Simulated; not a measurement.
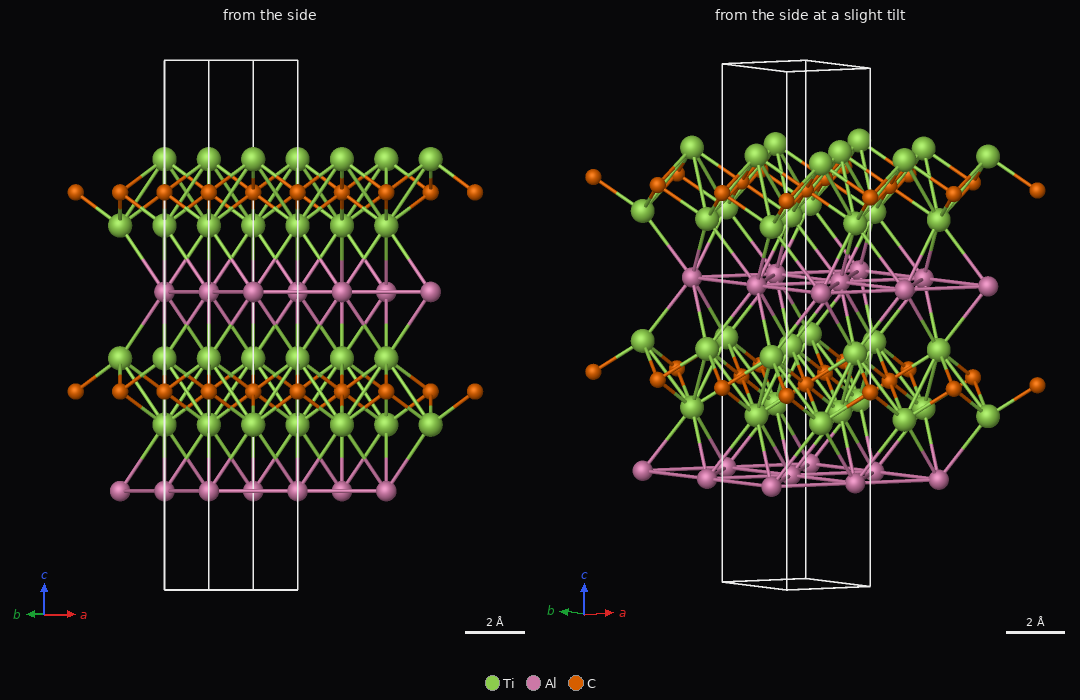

A ball-and-stick picture of a periodic slab, seen from the side and from the side at a slight tilt. The surface normal points up in side views; the box is the simulation cell. 3×3 cells are drawn in the plane, with atoms at the edges repeated.

The cell holds 4 Ti, 2 Al, 2 C.

### Which species face the vacuum on either side?

The top face ends in Ti, the bottom face in Al. The faces differ, so the slab can carry a dipole.

### Estimate the thickness.

About 11 Å from the lowest to the highest atom, with about 7 Å of vacuum to the next image.

### Give the sequence of planes from the top.

Eight planes: Ti / C / Ti / Al / Ti / C / Ti / Al.

Starting structure: a structure listed in the Materials Project. The crystal was then opened or pressed together across a cut. It was run through an electronic-structure code as a DFT input.

Timing: the PBEsol single point behind this (8 atoms in its input) took 18 s on 2 threads of Arm Neoverse V2, with a peak memory of 0.58 GiB. The host was shared, and the program was a development build.
